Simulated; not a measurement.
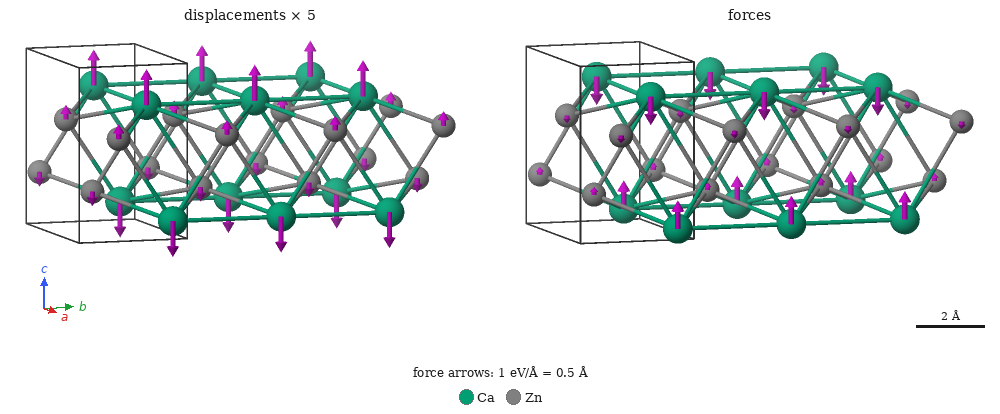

Left: a symmetric starting cell of CaZn (made from another compound by putting Ca in place of Mg), with purple arrows for the displacements applied to it (without the part that the change of the cell carries along). Right: the displaced structure with the computed forces. Besides, the cell is strained by +4.8 % along b, +2.6 % along a, +1.0 % along c (volume +8.7 %). The picture is a ball-and-stick view of the cell of the calculation, repeated 2 × 3 × 1 with one cell outlined, seen slightly off an axis.

Level of theory: DFT PBEsol, scalar-relativistic, plane waves, PAW. (plane-wave cutoff 420 eV; k-point mesh 8 × 12 × 8; occupations gaussian; smearing width 0.1 eV; no spin polarisation)

### Where do the forces point?

Atoms are displaced by up to 0.21 Å (root mean square over those that move 0.16 Å) relative to the cell. No relaxation follows. The starting cell wasn't computed here and needn't be at equilibrium, so the pressure needn't be due to the change alone. The pressure is 0.2 GPa (not all of it need come from the change, since the unchanged cell can be under pressure at this level too). The principal stresses (compression positive) are 2.2 GPa along a, −0.1 GPa along c, −1.6 GPa along b. The largest forces, 1.7 eV/Å, act on 2 Ca atoms of the calculation's cell. The forces point straight back along the displacements (cosine −0.99). Among the bonded contacts that change: Ca–Zn 3.031 → 3.350 Å, Ca–Ca 3.215 → 3.025 Å, Ca–Zn 3.193 → 3.011 Å, Ca–Ca 3.377 → 3.540 Å. The space group stays Pmma (No. 51).

Cost: the PBEsol single point behind this (4 atoms in its input) took 23 s of wall time on one thread (processor not recorded). The program was a development build.
